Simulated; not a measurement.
Start from this file.

```yaml
crystal:
  lattice:
    - [6.07502, 0.00000, 0.00000]
    - [0.00000, 6.07502, 0.00000]
    - [0.00000, 0.00000, 6.07502]
  atoms:
    - { symbol: Ga, position: [0.00000, 0.00000, 0.00000] }
    - { symbol: Sb, position: [0.25000, 0.25000, 0.25000] }
    - { symbol: Ga, position: [0.00000, 0.50000, 0.50000] }
    - { symbol: Sb, position: [0.25000, 0.75000, 0.75000] }
    - { symbol: Ga, position: [0.50000, 0.00000, 0.50000] }
    - { symbol: Sb, position: [0.75000, 0.25000, 0.75000] }
    - { symbol: Ga, position: [0.50000, 0.50000, 0.00000] }
    - { symbol: Sb, position: [0.75000, 0.75000, 0.25000] }
```

**Interpret the file: composition, symmetry and coordination.**

The structure is one of GaSb. The lattice is face-centred cubic and the space group F-43m (No. 216). In terms of structure types, this is zinc blende (sphalerite type). One cell contains 4 Ga, 4 Sb, 8 atoms in all. Ga is linked to four Sb in a tetrahedral arrangement at 2.63 Å. The Sb atoms are each bonded to four Ga in a tetrahedral arrangement at 2.63 Å. The bonds build a three-dimensional framework.

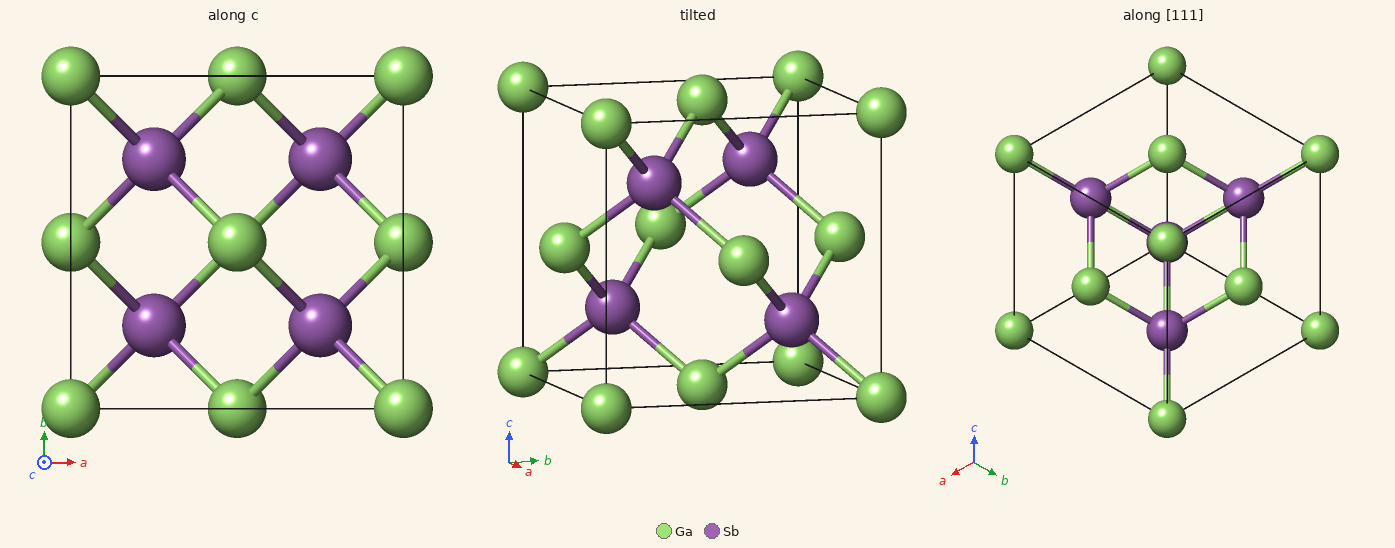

Crystal structure, ball-and-stick style, seen along the c axis, slightly off an axis and along [111]. The frame is the conventional unit cell; atoms at its boundary are shown with their periodic copies.

Origin of the cell: a structure as deposited in the Crystallography Open Database. The cell was then strained or its atoms displaced on purpose. It was the input of a calculation with the program.

The PBEsol phonon run behind this took 65 s of wall time on one thread of Intel Xeon Platinum 8259CL (Skylake/Cascade Lake), with a peak memory of 0.86 GiB. Command: `dft run input.yaml --threads 1 --pin off --max-ram 3072MiB --backend cpu --events-out ev --progress --plain --runs-dir out`. The host was shared with other jobs. The program was a development build.
